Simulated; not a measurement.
# Run report: Si, single-point calculation

- system: Si (slab, 6 atoms in the cell)
- method: DFT PBE, scalar-relativistic, plane waves, PAW, PAW set soft_1, no spin polarisation

The structure derives from a Materials Project entry. Figures and captions count atoms from 1; the log counts them from 0 in places.

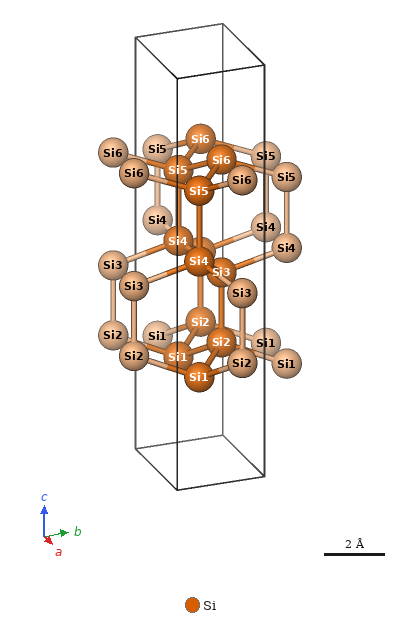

Fig. 1: The structure as given in the input (ball-and-stick view of the 2 × 1 repeat of the cell, with the vacuum cut short, seen slightly off an axis; neighbours outside the cell are drawn fainter; atoms are numbered from 1 in the order of the input). An atom can appear more than once, as a periodic image.

Input file
```yaml
crystal:
  lattice:
    - [3.8510821792, 0.0, 0.0]
    - [-1.9255410896, 3.3351349992, 0.0]
    - [0.0, 0.0, 23.6320432237]
  atoms:
    - { symbol: Si, position: [0.6666666667, 0.3333333333, 0.169261708] }
    - { symbol: Si, position: [0.3333333333, 0.6666666667, 0.2031599699] }
    - { symbol: Si, position: [0.3333333333, 0.6666666667, 0.3039238099] }
    - { symbol: Si, position: [0.6666666667, 0.3333333333, 0.336271074] }
    - { symbol: Si, position: [0.6666666667, 0.3333333333, 0.4384218633] }
    - { symbol: Si, position: [0.3333333333, 0.6666666667, 0.4668256197] }
basis:
  ecutwfc: 420
kpoints:
  mp_grid: { grid: [9, 9, 1] }
hamiltonian:
  xc: pbe
  pseudopotentials: { kind: paw, paw: { folder: soft_1 } }
scf:
  occupations: { method: gaussian, width: 0.05 }
output:
  forces: true
  eigenvalues: true
efield:
  axis: 3
  dipole_correction: true
  ramp_width: 0.04
```

Command:
```bash
dft run input.yaml --threads 1 --pin off --max-ram 3072MiB --backend cpu --events-out ev --progress --plain --runs-dir out
```

Output
```
Engine: dft, aarch64-unknown-linux-gnu
Pseudopotentials: kind: paw
Pseudopotential: Si, paw, valence charge 4, recommended cutoff 420 eV (normal), [file]
Functional definition: PBE
  parameter kappa = 0.804
  parameter beta = 0.06672455060314922
  exchange = pbe_x(kappa = kappa, mu = beta*pi^2/3)
  correlation = pbe_c(beta = beta)
Crystal: 6 atoms, lattice volume = 303.527 Å³
Basis set: ecut = 420 eV, 5935 PW (Γ), exchange–correlation on 54×54×320 points (8 copies of the dense FFT grid, shifted against one another)
Bands: 18, of which v1, the nominal top of the filled ones, is band 12 counted from 1 (11 counted from 0)
Symmetry: 6 space group operations
Space group: P3m1 (ITA 156), of the structure as read, at distance tolerance 6.7e-5 Å
k-points: 12 of 81 (time reversal used)
Non-local potential: Si, projectors of the file, l = 0: 2, l = 1: 2, l = 2: 1
PAW form: soft (Blöchl's): semilocal exchange-correlation on the pseudo side does not see the compensation charge
PAW one-centre angular grid: Si, 110 points (default); XC on 64 Gauss nodes
Initial density: superposition of atomic densities (neutral atoms: chi_scale 0, normalization atom)
Initial wavefunctions: pseudopotential atomic-orbital guess
Functional: x = pbe(κ = 0.804, μ = 0.2195149727645171), c = pbe(β = 0.06672455060314922)
SCF iter   1: F=—  HF=-3813.141434 eV  |F-HF|=—  |Δ(HF+E_count)|=         —  Δρ=2.77e-2  dr2=3.59e0  ethr=3.10e-3  p=0.000 e·Å  D=2.38e-8 V/Å  ΔV_dip=-0.00 eV  dr2_dipole=2.71e-1  V_vac-E_F(+/−)=6.21/6.21 eV  ⟨swp⟩=11.0  Hψ=1872  notcnv=0  defer=1
efield: sawtooth ramp at fractional position 0.7980 (placed from the atoms, in the widest stretch of the axis that holds none; the zero of the levels goes with the place), width 0.0400; the density the first Hamiltonian is built on has a dipole p = 0.000 e·Å; the dipole correction subtracts the counter field D = 2.38e-8 V/Å, which shifts the + side's vacuum level by -0.00 eV against the − side's; the planar-averaged density in the ramp window peaks in size at 4.9e-8 e/Å³
preconditioner: auto → LDOS  [metal: Δε(μ)=0.037 eV  Ē_g=7.532 eV  σ=0.050 eV  W_gap=0.39  n_scr=12 (ndim 8)  ℏωp=10.4 eV  f_vac=0.507  D(μ)=1.53/eV (n_scr^D=6)  β→1.0]
SCF iter   2: F=—  HF=-3812.496644 eV  |F-HF|=—  |Δ(HF+E_count)|=   6.45e-1  Δρ=7.82e-3  dr2=2.68e0  ethr=3.10e-3  p=0.049 e·Å  D=2.94e-2 V/Å  ΔV_dip=-0.69 eV  dr2_dipole=1.54e0  V_vac-E_F(+/−)=4.20/4.89 eV  ⟨swp⟩=3.2  Hψ=582  notcnv=0  defer=15
SCF iter   3: F=—  HF=-3812.484337 eV  |F-HF|=—  |Δ(HF+E_count)|=   1.23e-2  Δρ=6.27e-3  dr2=3.08e0  ethr=3.10e-3  p=-0.009 e·Å  D=-5.33e-3 V/Å  ΔV_dip=0.13 eV  dr2_dipole=1.74e0  V_vac-E_F(+/−)=4.98/4.85 eV  ⟨swp⟩=2.7  Hψ=390  notcnv=0  defer=14
SCF iter   4: F=—  HF=-3812.426024 eV  |F-HF|=—  |Δ(HF+E_count)|=   5.83e-2  Δρ=1.72e-3  dr2=1.76e-1  ethr=3.10e-3  p=0.009 e·Å  D=5.32e-3 V/Å  ΔV_dip=-0.13 eV  dr2_dipole=9.81e-2  V_vac-E_F(+/−)=4.73/4.85 eV  ⟨swp⟩=1.0  Hψ=249  notcnv=0  defer=14
SCF iter   5: F=—  HF=-3812.420289 eV  |F-HF|=—  |Δ(HF+E_count)|=   5.74e-3  Δρ=2.47e-4  dr2=8.59e-4  ethr=7.32e-4  p=0.016 e·Å  D=9.63e-3 V/Å  ΔV_dip=-0.23 eV  dr2_dipole=5.39e-6  V_vac-E_F(+/−)=4.60/4.83 eV  ⟨swp⟩=1.3  Hψ=216  notcnv=0  defer=15
SCF iter   6: F=—  HF=-3812.420251 eV  |F-HF|=—  |Δ(HF+E_count)|=   3.79e-5  Δρ=1.55e-4  dr2=1.96e-4  ethr=3.58e-6  p=0.015 e·Å  D=8.74e-3 V/Å  ΔV_dip=-0.21 eV  dr2_dipole=5.02e-5  V_vac-E_F(+/−)=4.56/4.77 eV  ⟨swp⟩=2.6  Hψ=367  notcnv=0  defer=15
SCF iter   7: F=—  HF=-3812.420249 eV  |F-HF|=—  |Δ(HF+E_count)|=   1.96e-6  Δρ=5.18e-5  dr2=2.01e-5  ethr=8.18e-7  p=0.014 e·Å  D=8.59e-3 V/Å  ΔV_dip=-0.20 eV  dr2_dipole=2.17e-6  V_vac-E_F(+/−)=4.56/4.76 eV  ⟨swp⟩=2.1  Hψ=328  notcnv=0  defer=15
SCF iter   8: F=—  HF=-3812.420268 eV  |F-HF|=—  |Δ(HF+E_count)|=   1.86e-5  Δρ=1.76e-5  dr2=3.19e-6  ethr=8.37e-8  p=0.014 e·Å  D=8.29e-3 V/Å  ΔV_dip=-0.20 eV  dr2_dipole=5.75e-7  V_vac-E_F(+/−)=4.56/4.75 eV  ⟨swp⟩=2.5  Hψ=326  notcnv=0  defer=15
SCF iter   9: F=—  HF=-3812.420267 eV  |F-HF|=—  |Δ(HF+E_count)|=   3.02e-7  Δρ=5.53e-6  dr2=3.53e-7  ethr=1.33e-8  p=0.014 e·Å  D=8.21e-3 V/Å  ΔV_dip=-0.19 eV  dr2_dipole=3.95e-8  V_vac-E_F(+/−)=4.56/4.75 eV  ⟨swp⟩=2.6  Hψ=322  notcnv=0  defer=15
SCF iter  10: F=—  HF=-3812.420267 eV  |F-HF|=—  |Δ(HF+E_count)|=   1.09e-8  Δρ=2.51e-6  dr2=2.62e-7  ethr=4.17e-10  p=0.014 e·Å  D=8.18e-3 V/Å  ΔV_dip=-0.19 eV  dr2_dipole=1.36e-7  V_vac-E_F(+/−)=4.56/4.75 eV  ⟨swp⟩=17.0  Hψ=1415  notcnv=0
SCF iter  11: F=-3812.420267 eV  HF=-3812.420267 eV  |F-HF|=5.58e-9  |Δ(HF+E_count)|=   3.44e-9  Δρ=5.61e-7  dr2=7.72e-9  ethr=4.17e-10  p=0.014 e·Å  D=8.18e-3 V/Å  ΔV_dip=-0.19 eV  dr2_dipole=2.59e-9  V_vac-E_F(+/−)=4.56/4.75 eV  ⟨swp⟩=3.0  Hψ=752  notcnv=0
SCF 1 converged in 11 iterations: F = -3812.420267 eV  dr2 = 7.72e-9
  greatest PAW one-centre occupation: 0.658 electrons in one spin orbital (limit 2), on the Si atom at site 0 (counted from 0), in its partial waves of l = 0
```

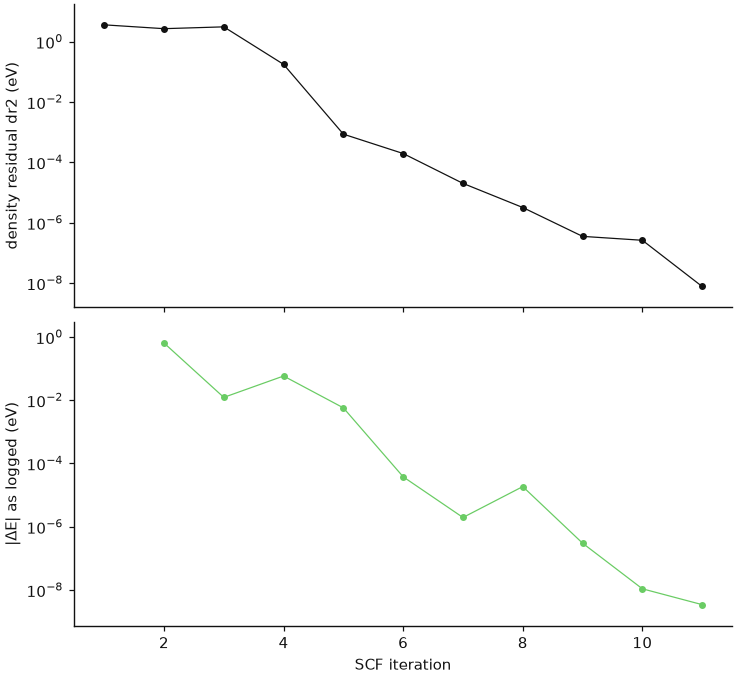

Fig. 2: Convergence of the self-consistent field: density residual dr2 and size of the energy change against the SCF iteration. The residual falls almost steadily, with no more than small rises.

```
SCF converged after 11 iterations
Free energy (F): -3812.420267 eV
Harris-Foulkes:  -3812.420267 eV  (|F-HF|=5.58e-9)
Internal energy: -3812.417452 eV  (E = F + TS)
E sigma→0 (E₀):  -3812.418859 eV
Entropy (-TS):   -0.002816 eV (-0.469 meV/atom)
Fermi energy:    -0.331002 eV
Dipole field:    D = 0.008233 V/Å  (p = 0.013810 e·Å, saw-weighted, corrected)
Work function:   Φ+ = 4.5574 eV   Φ− = 4.7520 eV
Levels:          The Fermi level and band energies are counted from a zero that moves with the ramp; work functions are not
--- Per-component energies (eV) ---
  E_band       = -124.742469
  E_kinetic    = 238.839501
  E_local      = -6101.613211  (includes V_loc(G=0)·N_el)
  E_nonlocal   = 136.569076
  E_hartree    = 2946.185272
  E_xc         = -335.723907
  E_vxc        = -282.241647  (∫ρ·V_xc dr)
  E_paw        = -3068.486867  (= ΣΔE_a)
  E_vpaw       = -8.662211  (= ΣTr[D̂ρ^β])
  E_aug_tail   = 0.000236  (compensation charges beyond the density's cutoff)
  E_efield     = 0.000057  (sawtooth field / dipole correction)
  E_vefield    = -0.007359  (∫n·V_field dr)
  E_ewald      = 2371.812391
  E_smearing   = -0.002816  (= −TS)
  E_closure    = -0.000000  (closes the sum)
  Σ components = -3812.420267   (vs F -3812.420267, Δ=0.00e0)
--- Forces (eV/Å), atoms counted from 1 ---
  atom   1  Si     0.00000000     0.00000000     0.56479534
  atom   2  Si    -0.00000000    -0.00000000    -0.65840991
  atom   3  Si    -0.00000000    -0.00000000     0.10442470
  atom   4  Si     0.00000000     0.00000000    -0.00347554
  atom   5  Si     0.00000000     0.00000000    -0.01013337
  atom   6  Si    -0.00000000    -0.00000000     0.00278891
  max |Σ_I F_I| component: 9.88e-6 eV/Å
--- Band table (eV; the first three rows and the last of 12) ---
  k-point 0: bands = ["-12.0467", "-11.2580", "-10.3348", "-6.2038", "-3.9711", "-1.5934", "-1.5934", "-1.0658", "-1.0222", "-1.0222", "-0.3876", "-0.3876", "0.4637", "1.0046", "2.1028", "2.1879", "2.1879", "2.7656"]
  k-point 1: bands = ["-11.9048", "-11.1160", "-10.1905", "-6.1415", "-3.9577", "-2.6345", "-1.9904", "-1.8616", "-1.5230", "-1.2811", "-0.7769", "-0.6405", "0.4637", "1.5085", "2.3218", "2.5276", "2.6541", "3.1209"]
  k-point 2: bands = ["-11.4864", "-10.6976", "-9.7637", "-6.1307", "-4.4792", "-3.9678", "-3.2769", "-2.8046", "-2.3741", "-1.7814", "-1.1323", "-0.5128", "-0.0340", "1.2264", "1.7879", "2.6333", "3.5497", "3.5926"]
  k-point 11: bands = ["-9.0888", "-8.9617", "-7.9987", "-7.6795", "-7.0895", "-6.9345", "-5.0994", "-4.4345", "-3.7005", "-2.9097", "-2.8859", "-0.4945", "-0.4279", "1.6468", "2.9928", "3.1426", "3.5418", "5.3021"]
```

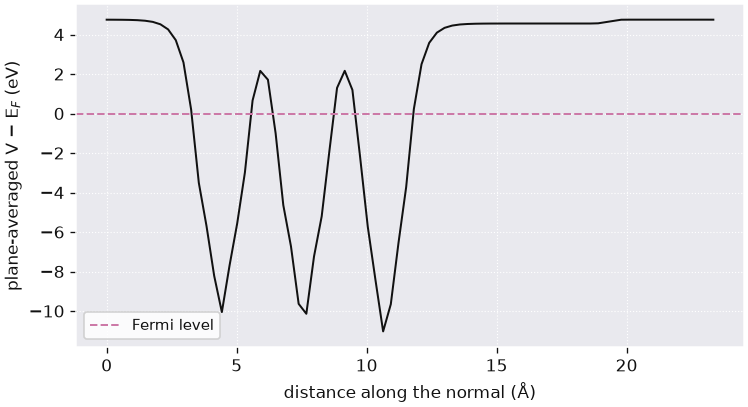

Fig. 3: Plane average of the electrostatic potential energy of an electron across the cell, from the Fermi level. The vacuum level lies 4.56 eV above the Fermi level on the upper side and 4.75 eV on the lower.

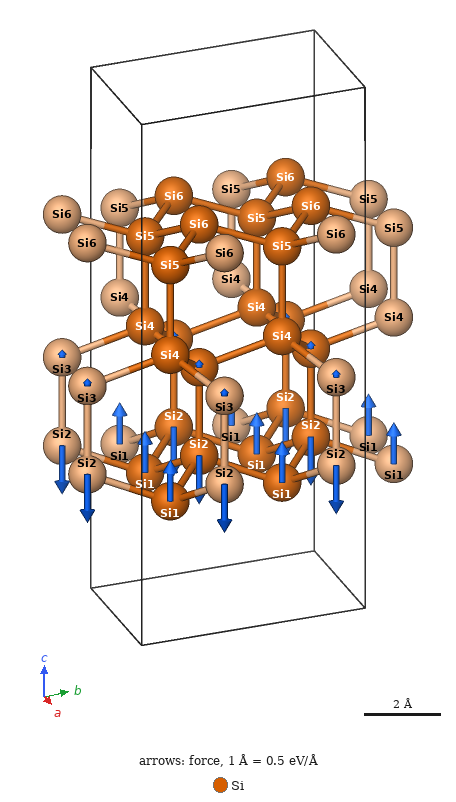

Fig. 4: Forces on the atoms as blue arrows (ball-and-stick view of the 2 × 2 repeat of the cell, with the vacuum cut short, seen slightly off an axis; neighbours outside the cell are drawn fainter; atoms are numbered from 1 in the order of the input); the smallest are left out. The largest act on Si2 (0.66 eV/Å); Si1 (0.56 eV/Å). The geometry is not a stationary point of this energy.

Results in brief

| quantity | value |
| --- | --- |
| outcome | converged |
| electrons treated | 24 |
| free energy | −3812.4203 eV |
| work function, top face | 4.56 eV |
| work function, bottom face | 4.75 eV |
| Fermi energy | −0.331 eV |
| gap on the k-point mesh | none (metallic) |
| work function (upper face) | 4.56 eV |
| largest force (length of the vector) | 0.658 eV/Å |
| hardware | 1 thread of Arm Neoverse V1, 24 GiB of memory available, shared host |
| wall time | 8.6 s |
| peak memory | 0.38 GiB |
